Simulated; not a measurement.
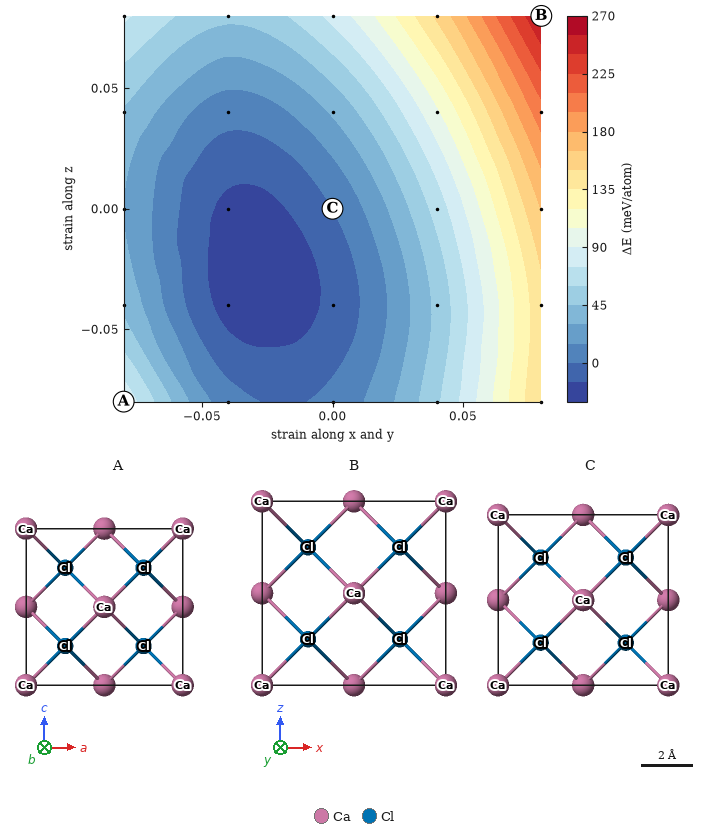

A scan of crystalline CaCl₂ (Fm-3m): the cell is strained equally along x and y and separately along z, with the atoms kept at their fractional coordinates. x, y and z are the Cartesian axes of the input. The map is interpolated between the computed points (dots). The lettered frames are marked on it. The picture is a ball-and-stick view of the conventional cell (4 times the calculation's cell), seen along the b axis. Lengths and directions refer to the drawn axes.

Theory: DFT LDA, scalar-relativistic, plane waves, PAW. (plane-wave cutoff 420 eV; k-point mesh 6 × 6 × 6; occupations gaussian; smearing width 0.05 eV; no spin polarisation). Energies (free energies at the smearing named) are counted from the cell as listed in its source, which wasn't relaxed.

**What does the map show?**

In pairs of (strain along x and y; strain along z): the lowest computed point lies at (−0.040, −0.040) (−20.2 meV/atom), the highest at (0.080, 0.080) (255.6 meV/atom). The valley is tilted: raising the in-plane strain is made harder by raising the strain along z. Over the ranges scanned the energy rises more along the first axis, the in-plane strain. The pressure runs from −7.8 GPa at (0.080, 0.080) to 11.8 GPa at (−0.080, −0.080). The frames lie at A (−0.080, −0.080): 85.5 meV/atom, B (0.080, 0.080): 255.6 meV/atom, C (0.000, 0.000): 0.0 meV/atom.

Run times: 25 of the runs behind this (LDA single point; inputs of 3 atoms) needed 0.45 to 0.91 s of wall time each (median 0.77 s), on one thread (processor not recorded). The program was a development build.
